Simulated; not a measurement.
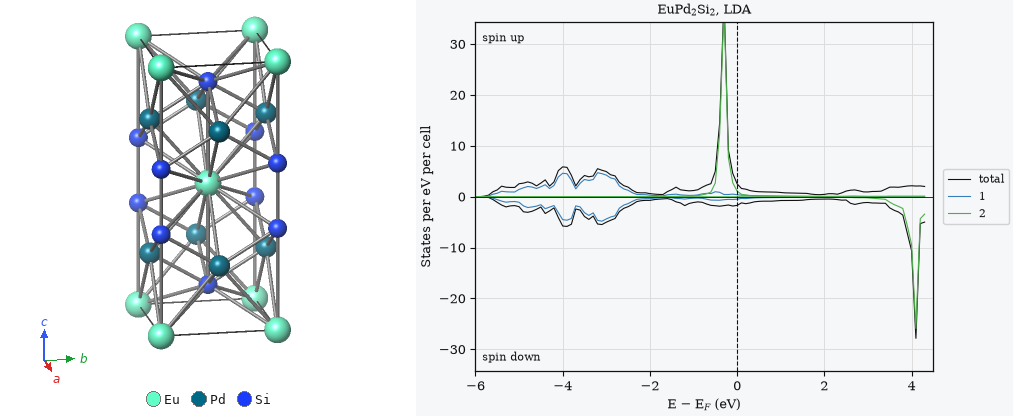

Density of states, beside the structure. Energies are counted from the Fermi level. The partial curves are projected on Löwdin-orthogonalised atomic shells. Spin-down states are drawn negative.

Structure: EuPd₂Si₂, space group I4/mmm, 5 atoms in the primitive cell; a = 4.237 Å, c = 9.953 Å (tetragonal axes).

Level of theory: LDA, built-in PAW, collinear spin, ferromagnetic start, no spin-orbit coupling, 9×9×9 k mesh in the self-consistent step, 420 eV cutoff, Fermi-Dirac smearing of 0.05 eV.

### The numbered curves are projections. Which is which? The candidates: Eu f, Pd d.

1 is Pd d; 2 is Eu f.

### Metal or insulator, and how many states lie at the Fermi level?

It is a metal. The density of states is about 4.5 per eV and cell at the Fermi level (mean within 0.1 eV) and changes fast nearby: within 0.3 eV it runs from 2.4 to 41 per eV and cell.

The density of states comes from the program's own step for it, whose mesh and broadening can differ from those of the self-consistent step. The run ends ferromagnetic, with 6.81 μB a cell. Without U or exact exchange the open f shell lies at the Fermi level, which spoils levels, moments and volumes. Spin-orbit coupling is left out, which matters for Eu. The magnetic state is the one that this start led to; another may lie lower. The PAW data sets were made with another functional. The cell is at −7 GPa in this functional. The cell is a database's computed one.

Timing: the run behind this (5 atoms in its input) took 49 s of wall time on 2 threads of Intel Xeon Platinum 8488C (Sapphire Rapids), with a peak memory of 1 GiB. The command was `dft run input.yaml --threads 2 --pin off --max-ram 5632MiB --backend cpu --events-out ev --progress --plain --runs-dir out`. The host was shared, so the time is rough. The program was a development build.
